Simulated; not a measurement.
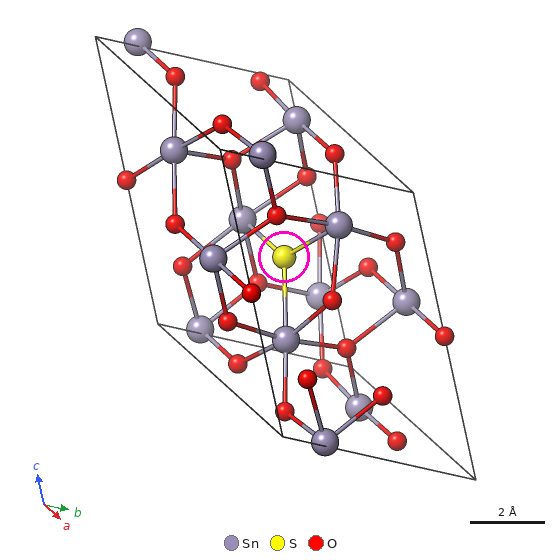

Ball-and-stick drawing of the structure, looking from a general direction. Thin lines show the supercell, with boundary atoms drawn in all their periodic places. The host is SnO2, in a cell of 24 sites, and the cell is neutral. A ring marks the defect's site.

> Spot the defect.

Sulfur on an oxygen site (a substitutional impurity). It is bonded to three Sn at about 2.3 Å.

The atoms were relaxed in the host's cell with DFT PBE, scalar-relativistic, plane waves, PAW.

The PBE relaxation behind this (24 atoms in its input) needed 32 s on 8 threads of Arm Neoverse V2, with a peak memory of 1.6 GiB. The machine was shared, and the program was a development build.
